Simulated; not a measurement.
**WS₂: density, localisation and related maps**

Input

```
crystal:
  lattice:
    - [3.1598870963, 0.0, 0.0]
    - [0.0, 5.473084997, 0.0]
    - [0.0, 0.0, 16.939849142]
  atoms:
    - { symbol: W, position: [-0.0061711066, 0.3333333333, -0.0043093654] }
    - { symbol: W, position: [0.5061711066, 0.8333333333, 0.0043093654] }
    - { symbol: S, position: [0.4942715091, 0.1576979409, 0.9051184131] }
    - { symbol: S, position: [0.0057284909, 0.6756353925, 0.9088114301] }
    - { symbol: S, position: [0.4942715091, 0.1756353925, 0.0911885699] }
    - { symbol: S, position: [0.0057284909, 0.6576979409, 0.0948815869] }
basis:
  ecutwfc: 420
kpoints:
  mp_grid: { grid: [8, 6, 2] }
hamiltonian:
  xc: pbe
  pseudopotentials: { kind: paw, paw: { folder: soft_1 } }
  dispersion: d3bj
scf:
  occupations: { method: gaussian, width: 0.05 }
output:
  forces: true
  stress: true
  eigenvalues: true
  write_density: true
  write_potential: true
  elf: true
  volumetric_format: npy
```

Run with:

```sh
dft run input.yaml --threads 2 --pin off --max-ram 4096MiB --backend cpu --events-out ev --progress --plain --runs-dir out
```

Below, planes, directions and counts refer to the conventional cell (a = 3.16 Å, b = 5.47 Å, c = 16.94 Å, α = 90.00°, β = 90.00°, γ = 90.00°).

Space group P2₁; a point of a scan over the structure, not its minimum; a cell that goes back to a database of computed crystals (as listed there, or changed since), not necessarily the ambient phase; not relaxed (largest force 1.0 eV/Å); PAW files of the earlier set (soft_1).

Method: DFT PBE+D3(BJ), scalar-relativistic, plane waves, PAW.

The density is the valence pseudo-density of a PAW calculation; it isn't the true density close to the nuclei.

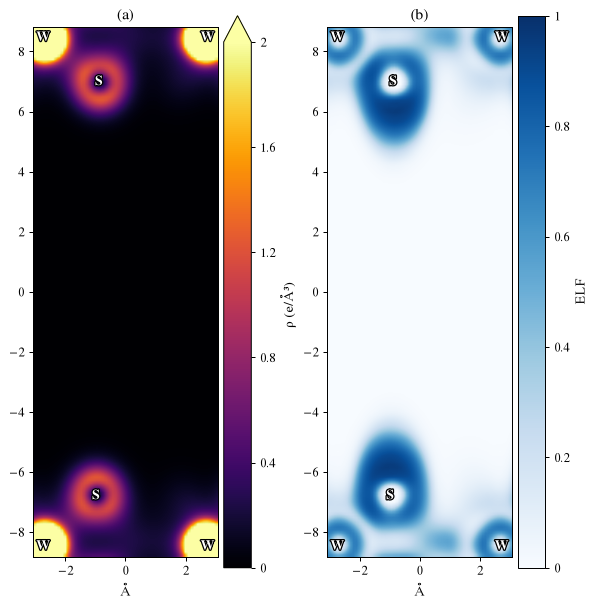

Figure 1. (a) valence electron density; (b) electron localisation function on the (100) plane of the conventional cell.

> What does the map show?

The section cuts through W and S sites. W–S (2.38 Å): ρ is about 0.66 e/Å³ halfway; the ELF peaks at about 0.85 in the valence shell of S, 0.8 Å from its nucleus, and is about 0.50 at the midpoint. W–S (2.44 Å): ρ at the midpoint is about 0.59 e/Å³; the ELF peaks at about 0.85 in the valence shell of S, 0.8 Å from its nucleus, and is about 0.50 at the midpoint. The density dies away to nearly zero in the voids. The features right at W lie inside the PAW spheres, where the map follows smoothed inner orbitals and isn't to be read closely.

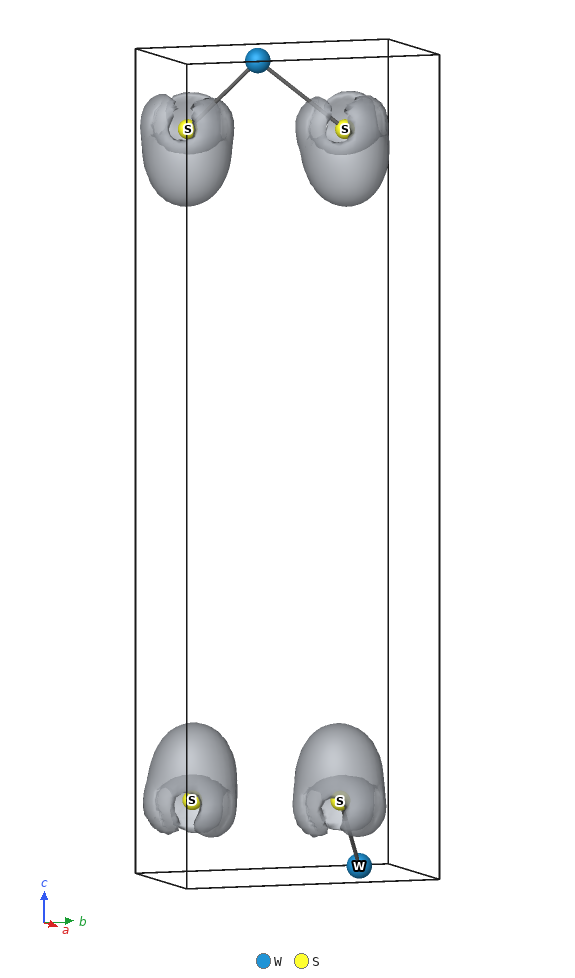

Figure 2. Isosurface of the electron localisation function at 0.8 (grey), seen slightly off an axis. Only the valence region is drawn (cores and ρ < 0.01 e/Å³ removed). Sticks mark near contacts.

> Describe the localisation domains.

The ELF exceeds this value in four regions wrapped around S (the valence shell of each), counted in one cell of 6 atoms. Regions shared between cells count once.

> Does the calculation give a band gap?

It is gapped, with a Kohn–Sham gap of 2.0 eV on the k-point mesh, an upper bound to the gap of this method.

The PBE+D3(BJ) single point behind this (6 atoms in its input) needed 40 s of wall time on 2 threads of Arm Neoverse N1, with a peak memory of 0.61 GiB. The host was shared, and the program was a development build.
